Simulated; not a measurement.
A series of calculations on ZnO

**1. Vibrations**

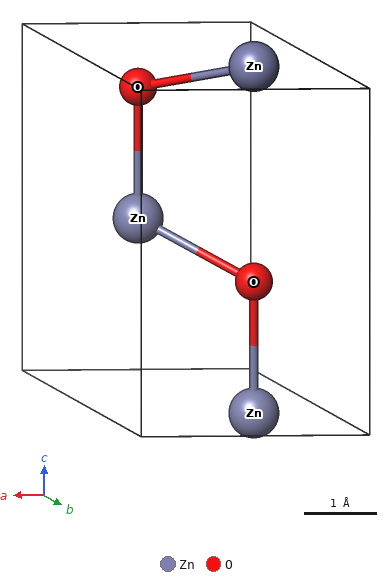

Lattice vibrations of a crystal of ZnO relaxed at 15 GPa, space group P6₃mc (No. 186), at the zone centre. Style: ball-and-stick. Shown: the cell of the calculation, from a free direction.

Method: DFT PBE, scalar-relativistic, plane waves, PAW. Settings: plane-wave cutoff 420 eV; k-point mesh 12 × 12 × 6; occupations fixed; target pressure 15 GPa; no spin polarisation.

Frequencies are those without the non-analytic (LO–TO) term.

### List the optical modes.

The calculation's cell holds 4 atoms, so there are 9 optical modes, in 6 levels. The optical modes span 2E₂ + 2B₁ + A₁ + E₁. No level is unstable.

```tsv
level	symmetry	frequency (cm⁻¹)	activity
1	E₂	73	Raman-active
2	B₁	265	silent
3	A₁	417	infrared- and Raman-active
4	E₁	437	infrared- and Raman-active
5	E₂	472	Raman-active
6	B₁	577	silent
```

The displacement patterns (one member of each degenerate set):

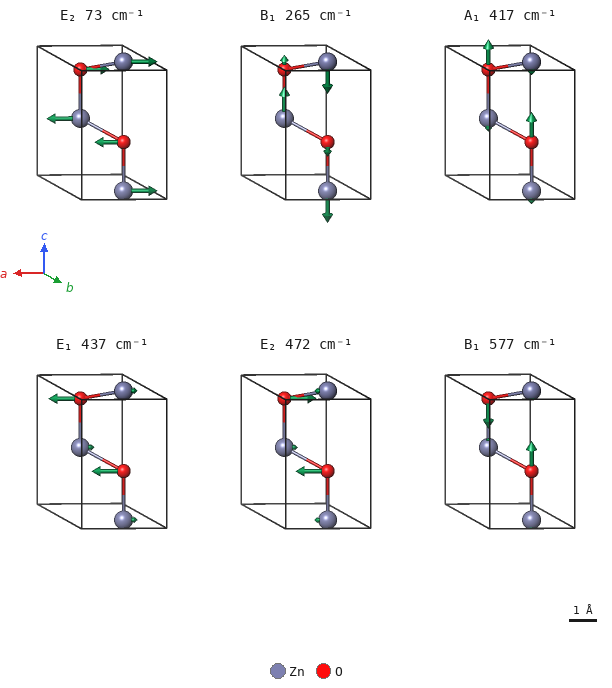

**2. One mode**

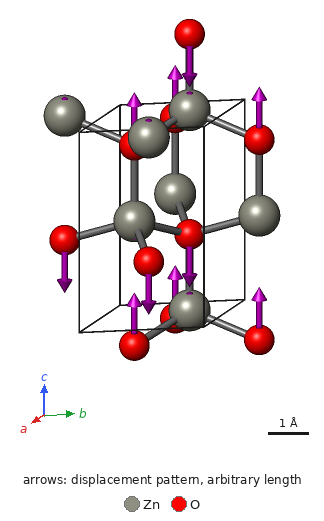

One vibrational mode of a crystal of ZnO relaxed at 3 GPa at the zone centre. The purple arrows give the relative displacements of the atoms. The picture is a ball-and-stick view of the cell of the calculation, seen slightly off an axis.

All numbers below come from DFT PBE, scalar-relativistic, plane waves, PAW.

Input file:
```yaml
crystal:
  lattice:
    - [3.2554265817, 0.0, 0.0]
    - [-1.6277132908, 2.8192821199, 0.0]
    - [0.0, 0.0, 5.2545567061]
  atoms:
    - { symbol: Zn, position: [0.3333333333, 0.6666666667, 0.0015163287] }
    - { symbol: Zn, position: [0.6666666667, 0.3333333333, 0.5015163287] }
    - { symbol: O, position: [0.3333333333, 0.6666666667, 0.3805836713] }
    - { symbol: O, position: [0.6666666667, 0.3333333333, 0.8805836713] }
basis:
  ecutwfc: 420
kpoints:
  mp_grid: { grid: [12, 12, 6] }
hamiltonian:
  xc: pbe
scf:
  occupations: { method: fixed }
output:
  eigenvalues: true
phonons:
  method: dfpt
  dielectric: true
  rigid_motions: translations
  eigenvectors: true
```

Run as
```bash
dft run input.yaml --threads 1 --pin off --max-ram 3072MiB --backend cpu --events-out ev --progress --plain --runs-dir out
```

Frequencies are those without the non-analytic (LO–TO) term.

What mode is this, and where does it lie in the spectrum?

This is the B₁ mode at 15.7 THz, the highest optical level, silent by symmetry (neither infrared- nor Raman-active). All motion is along c; atoms of one kind move against one another, with no net shift of any sublattice; it stretches short O–Zn bonds (1.99 Å); the kinetic energy is shared as O 98 %, Zn 2 %.

**3. One mode**

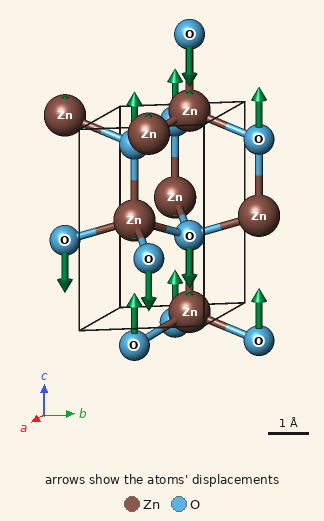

One vibrational mode of solid ZnO relaxed at 8 GPa at the zone centre. The green arrows give the relative displacements of the atoms. Style: ball-and-stick. Shown: the cell of the calculation, slightly off an axis.

Computed with an electronic-structure code, DFT PBE, scalar-relativistic, plane waves, PAW. Settings: plane-wave cutoff 420 eV; k-point mesh 12 × 12 × 6; occupations fixed; target pressure 8 GPa; no spin polarisation.

Frequencies are those without the non-analytic (LO–TO) term.

> Describe the mode and give its frequency.

This is the B₁ mode at 547 cm⁻¹, the highest optical level, silent by symmetry (neither infrared- nor Raman-active). All motion is along c; atoms of one kind move against one another, with no net shift of any sublattice; it stretches short O–Zn bonds (1.97 Å); the kinetic energy is shared as O 98 %, Zn 2 %.

Run times: 3 timed runs behind this (PBE phonon) took 3.6 to 3.7 min of wall time each, on one thread of Intel Xeon Platinum 8488C (Sapphire Rapids). The hosts were shared, and the program was a development build.
